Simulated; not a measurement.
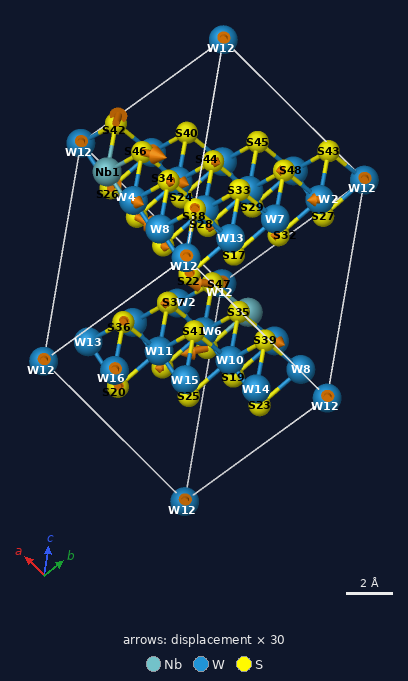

This is a relaxation of a defect cell of composition NbW$_{15}$S$_{32}$. The starting structure is drawn; orange arrows show the displacements, magnified 30 times.

A ball-and-stick model of the cell of the calculation, seen from a free direction.

Case: Nb on a W site (a), charge +0, atoms relaxed at the host's cell.

Computed with DFT PBE, scalar-relativistic, plane waves, PAW. Settings: plane-wave cutoff 420 eV; k-point mesh 2 × 2 × 2; occupations gaussian; smearing width 0.01 eV; mesh shifted by (0.5, 0.5, 0.5); collinear spin; atoms relaxed in a fixed cell; force threshold 0.025 eV/Å; at most 45 steps.

**What did the optimiser do to the structure, and how much energy did it gain?**

After 3 geometry steps the energy has fallen by 87.8 meV per cell of the calculation. The largest force component goes from 0.5 to 0.0065 eV/Å. The largest moves, 0.047 Å, are those of S atoms. Largest moves by element: S 0.047 Å, W 0.021 Å. Nb stays in place. The cell stays as it was. Among the contacts that change: Nb–S 2.420 → 2.459 Å, W–W 3.188 → 3.223 Å, Nb–W 3.188 → 3.206 Å, W–W 3.188 → 3.170 Å.

A run of the PBE relaxation behind this (48 atoms in its input) took 7.6 min of wall time on 4 threads of Arm Neoverse V2, with a peak memory of 4.6 GiB. The command was `dft run input.yaml --threads 4 --pin off --max-ram 6144MiB --backend cpu --events-out ev --progress --plain --runs-dir out`. The machine was shared with other jobs. The program was a development build.
